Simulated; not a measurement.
## Single-point calculation of ZnS

System: ZnS (F-43m, 2 atoms in the cell).
Method: DFT r2SCAN, scalar-relativistic, plane waves, PAW, no spin polarisation.

The structure derives from an entry of the Crystallography Open Database.

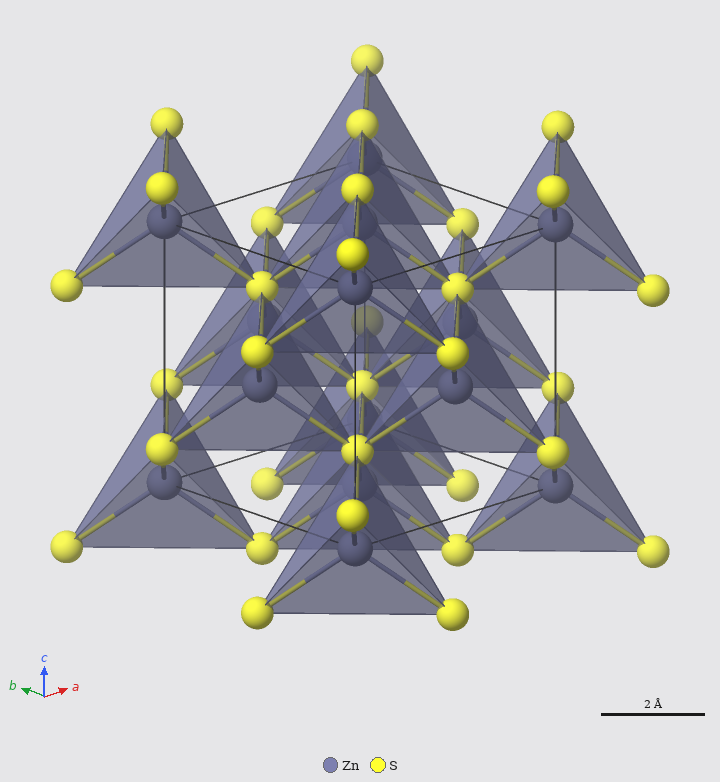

Figure 1. The input geometry (polyhedral view of the cell 4 times as large as that of the calculation, set on its symmetry axes, seen at an oblique angle; polyhedra are completed across the faces of the cell). An atom can appear more than once, as a periodic image.

## Summary

- outcome: converged
- space group (tolerance 0.01 Å): F-43m (216)
- electrons treated: 18
- free energy: −4233.4503 eV
- Fermi energy: 6.970 eV
- gap on the k-point mesh: 2.70 eV
- pressure: 0.00 GPa
- largest force (length of the vector): under 0.001 eV/Å
- hardware: 1 thread of Intel Xeon @ 2.70GHz, 189 GiB of memory available, shared host
- wall time: 4 s
- peak memory: 0.45 GiB

## The input
```yaml
crystal:
  lattice:
    - [0.0, 2.6945131942, 2.6945131942]
    - [2.6945131942, 0.0, 2.6945131942]
    - [2.6945131942, 2.6945131942, 0.0]
  atoms:
    - { symbol: Zn, position: [0.0, 0.0, 0.0] }
    - { symbol: S, position: [0.75, 0.75, 0.75] }
basis:
  ecutwfc: 500
kpoints:
  mp_grid: { grid: [8, 8, 8] }
hamiltonian:
  xc: r2scan
scf:
  occupations: { method: gaussian, width: 0.05 }
output:
  forces: true
  stress: true
  eigenvalues: true
  write_density: true
  write_potential: true
  elf: true
  volumetric_format: npy
```

Command:
```bash
dft run input.yaml --threads 1 --pin off --max-ram 2560MiB --backend cpu --events-out ev --progress --plain --runs-dir out
```

## The program's output
```
Engine: dft, x86_64-unknown-linux-gnu
Pseudopotentials: kind: paw
Pseudopotential: Zn, paw, valence charge 12, recommended cutoff 500 eV (meta_gga), Zn.paw
Pseudopotential: S, paw, valence charge 6, recommended cutoff 500 eV (meta_gga), S.paw
Functional definition: r2SCAN
  parameter k0 = 0.174
  parameter k1 = 0.065
  parameter a1 = 4.9479
  exchange = r2scan_x(k0 = k0, k1 = k1, a1 = a1)
  correlation = r2scan_c
Crystal: 2 atoms, lattice volume = 39.126 Å³
Basis set: ecut = 500 eV, 965 PW (Γ), exchange–correlation on 120×120×120 points (64 copies of the dense FFT grid, shifted against one another)
Bands: 13, of which v1, the nominal top of the filled ones, is band 9 counted from 1 (8 counted from 0)
Symmetry: 24 space group operations
Space group: F-43m (ITA 216), of the structure as read, at distance tolerance 3.4e-5 Å
k-points: 29 of 512 (time reversal used)
Non-local potential: Zn, projectors of the file, l = 0: 2, l = 1: 2, l = 2: 3, l = 3: 1
Non-local potential: S, projectors of the file, l = 0: 2, l = 1: 2, l = 2: 2
PAW form: soft (Blöchl's): semilocal exchange-correlation on the pseudo side does not see the compensation charge
PAW frozen core: Zn, regenerated for the run's functional (the file was generated under x = pbe(κ = 0.804, μ = 0.2195149727645171), c = pbe(β = 0.06672455060314922))
PAW frozen core: S, regenerated for the run's functional (the file was generated under x = pbe(κ = 0.804, μ = 0.2195149727645171), c = pbe(β = 0.06672455060314922))
PAW one-centre angular grid: Zn, 590 points (default); XC on 261 of its mesh's 2673 points in the sphere
PAW one-centre angular grid: S, 302 points (default); XC on 160 Gauss nodes
Initial density: superposition of atomic densities (neutral atoms: chi_scale 0, normalization atom), corrected by the library's trained network
Initial wavefunctions: pseudopotential atomic-orbital guess
Functional: x = r2scan, c = r2scan; τ floored in thin density (d = 2e-4 eV/Å³)
SCF iter   1: F=—  HF=-4233.452406 eV  |F-HF|=—  |Δ(HF+E_count)|=         —  Δρ=1.56e-2  dr2=4.71e-2  dr2_τ=6.63e-3  ethr=1.77e-3  ⟨swp⟩=5.6  Hψ=2277  notcnv=0
preconditioner: auto → none  [insulator: Δε(μ)=2.686 eV  Ē_g=13.089 eV  σ=0.050 eV  W_gap=1.00  n_scr=14 (ndim 8)  ℏωp=25.2 eV  f_vac=0.026  D(μ)=0.00/eV (n_scr^D=0)  ε∞_Penn≈4.7]
SCF iter   2: F=—  HF=-4233.455206 eV  |F-HF|=—  |Δ(HF+E_count)|=   2.80e-3  Δρ=4.67e-3  dr2=8.51e-3  dr2_τ=3.54e-4  ethr=2.61e-4  ⟨swp⟩=2.6  Hψ=988  notcnv=0
SCF iter   3: F=—  HF=-4233.449947 eV  |F-HF|=—  |Δ(HF+E_count)|=   5.26e-3  Δρ=2.92e-3  dr2=1.37e-3  dr2_τ=8.43e-6  ethr=4.73e-5  ⟨swp⟩=2.0  Hψ=725  notcnv=0
SCF iter   4: F=—  HF=-4233.450273 eV  |F-HF|=—  |Δ(HF+E_count)|=   3.26e-4  Δρ=2.71e-4  dr2=4.55e-5  dr2_τ=2.45e-6  ethr=7.60e-6  ⟨swp⟩=2.0  Hψ=870  notcnv=0
SCF iter   5: F=—  HF=-4233.450258 eV  |F-HF|=—  |Δ(HF+E_count)|=   1.48e-5  Δρ=1.25e-4  dr2=5.70e-6  dr2_τ=7.39e-8  ethr=2.53e-7  ⟨swp⟩=2.0  Hψ=451  notcnv=0
SCF iter   6: F=-4233.450258 eV  HF=-4233.450258 eV  |F-HF|=8.43e-9  |Δ(HF+E_count)|=   7.36e-7  Δρ=7.57e-6  dr2=1.31e-8  dr2_τ=1.86e-9  ethr=5.56e-10  ⟨swp⟩=7.1  Hψ=2601  notcnv=0
SCF 1 converged in 6 iterations: F = -4233.450258 eV  dr2 = 1.31e-8
  greatest PAW one-centre occupation: 0.983 electrons in one spin orbital (limit 2), on the Zn atom at site 0 (counted from 0), in its partial waves of l = 2
SCF converged after 6 iterations
Free energy (F): -4233.450258 eV
Harris-Foulkes:  -4233.450258 eV  (|F-HF|=8.43e-9)
Internal energy: -4233.450258 eV  (E = F + TS)
E sigma→0 (E₀):  -4233.450258 eV
Fermi energy:    6.970308 eV
--- Per-component energies (eV) ---
  E_band       = -1.101269
  E_kinetic    = 237.560836
  E_local      = -2041.136915  (includes V_loc(G=0)·N_el)
  E_nonlocal   = 646.587208
  E_hartree    = 856.383754
  E_xc         = -215.802315
  E_vxc        = -148.249099  (∫ρ·V_xc dr)
  E_paw        = -2459.888509  (= ΣΔE_a)
  E_vpaw       = -415.966152  (= ΣTr[D̂ρ^β])
  E_aug_tail   = -0.000075  (compensation charges beyond the density's cutoff)
  E_vtau       = 7.336115  (kinetic-family band-sum trace: ∫τ·v_τ [+ j·A + Jᵃ·Aᵃ] dr)
  E_ewald      = -1256.861855
  E_core_change = -0.292385  (= ΣΔE_core)
  E_smearing   = -0.000000  (= −TS)
  E_closure    = -0.000000  (closes the sum)
  Σ components = -4233.450258   (vs F -4233.450258, Δ=0.00e0)
--- Forces (eV/Å), atoms counted from 1 ---
  atom   1  Zn    -0.00000000     0.00000000     0.00000000
  atom   2  S      0.00000000    -0.00000000     0.00000000
  max |Σ_I F_I| component: 1.16e-17 eV/Å
--- Stress (GPa, compression-positive) ---
        0.003798      -0.000000      -0.000000
        0.000000       0.003798       0.000000
       -0.000000       0.000000       0.003798
  P = ⅓ Tr σ = 0.0038 GPa (0.038 kbar)
--- Band table (eV; the first three rows and the last of 29) ---
  k-point 0: bands = ["-8.1191", "-0.9125", "-0.9125", "-0.9125", "-0.3634", "-0.3634", "5.6182", "5.6182", "5.6182", "8.3214", "12.4828", "12.4828", "12.4828"]
  k-point 1: bands = ["-7.9977", "-0.9095", "-0.8900", "-0.8900", "-0.3650", "-0.3650", "4.5261", "5.4658", "5.4658", "9.1110", "12.3901", "12.7466", "12.7466"]
  k-point 2: bands = ["-7.6807", "-0.8564", "-0.8404", "-0.8404", "-0.3616", "-0.3616", "2.7482", "5.1322", "5.1322", "9.6429", "13.0795", "13.1171", "13.1171"]
  k-point 28: bands = ["-6.8244", "-0.7665", "-0.6040", "-0.4284", "-0.4063", "0.0465", "0.9391", "2.7673", "2.7974", "11.6513", "12.2358", "14.0836", "14.2709"]
```

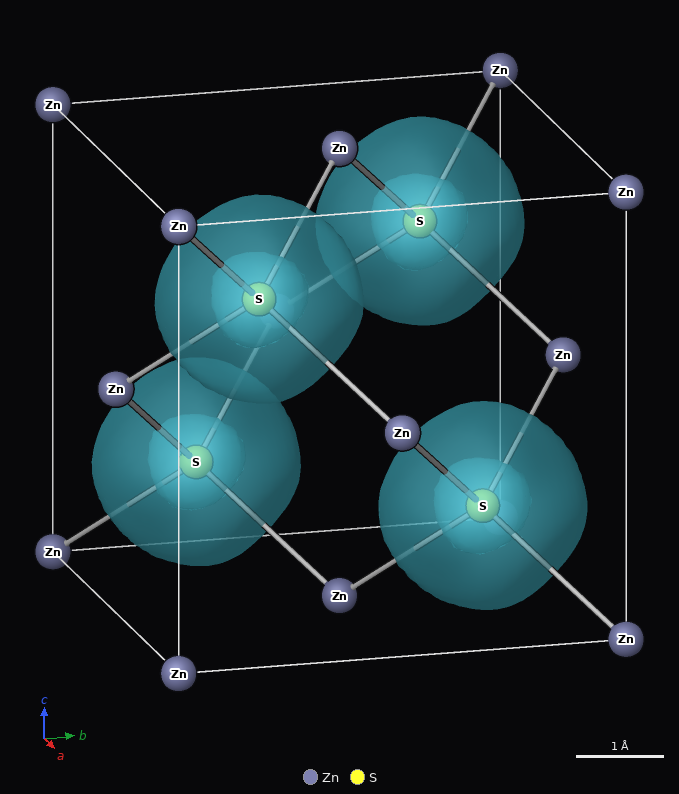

Figure 2. Isosurface of the ELF at 0.7 (cyan), seen slightly off an axis. Core shells and regions of very low density are left out. Sticks mark near contacts. The outline is the cell set on symmetry axes. Values along some short contacts: Zn–S (2.33 Å): the ELF is about 0.60 at the midpoint. In a PAW calculation such maps are meaningful between the atoms, not at the nuclei.

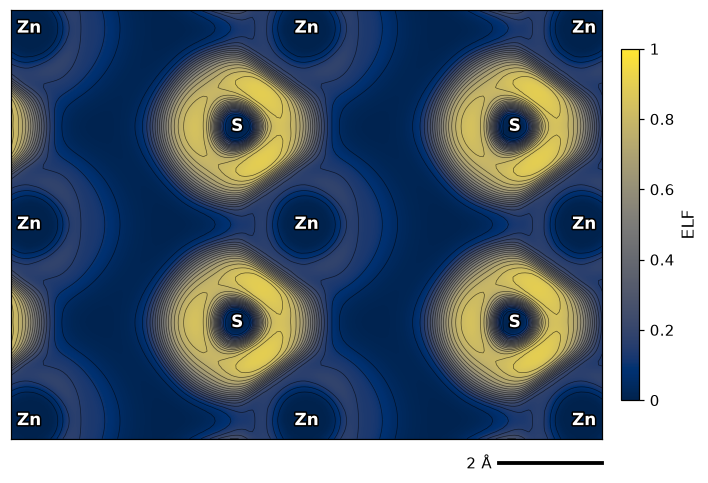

Figure 3. Electron localisation function on the (110) plane of the conventional cell. The section cuts through Zn and S sites. Zn–S (2.33 Å): the ELF is about 0.60 at the midpoint.

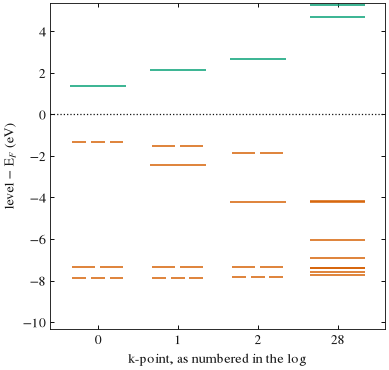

Figure 4. Kohn–Sham levels near the Fermi level (dotted) at the few k-points that the log prints; levels within 0.02 eV of each other stand side by side. Among these points the highest filled and lowest empty levels are 2.70 eV apart, which is the gap on the mesh.
